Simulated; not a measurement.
System: ZrH, space group P4_2/mmc (No. 131).

The given structure:
```xyz
4
Lattice="3.1914 0.0000 0.0000 0.0000 3.1914 0.0000 0.0000 0.0000 4.9959" Properties=species:S:1:pos:R:3 pbc="T T T"
Zr    0.0000    1.5957    0.0000
Zr    1.5957    0.0000    2.4979
H     0.0000    0.0000    3.7469
H     0.0000    0.0000    1.2490
```

How it was computed, with an electronic-structure code: mode Grüneisen parameters, minus d ln(frequency) over d ln(volume), from cells at 0.98 and 1.02 times the rest volume with shape and atoms relaxed, modes matched by rank; plane waves with PAW datasets, Γ-centred k mesh. Level: PBEsol, no spin polarisation.

```tsv
setting	value
wave cutoff	420 eV
k mesh	14×14×8
occupations	Fermi–Dirac
smearing width	0.15 eV
phonon method	linear response
q mesh	1×1×1
```

Predict the mode Grüneisen parameters against frequency.

They run from 0.84 to 1.97; none is negative, so every mode shown stiffens under compression.

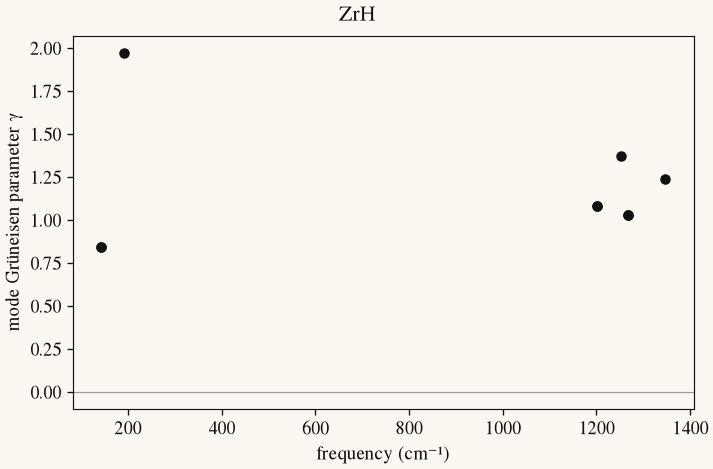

Keep in mind: metal sensitive to the k mesh.

Wall times: PBEsol cell relaxation (4 atoms), 31 s; PBEsol fixed-volume relaxation (2 runs, 4 atoms), 31 s each; PBEsol phonon run (3 runs), 2.1 min each. They ran on one thread of Arm Neoverse V2. The times give a sense of scale, and aren't a controlled comparison. The hosts were shared with other jobs. The program was a development build.
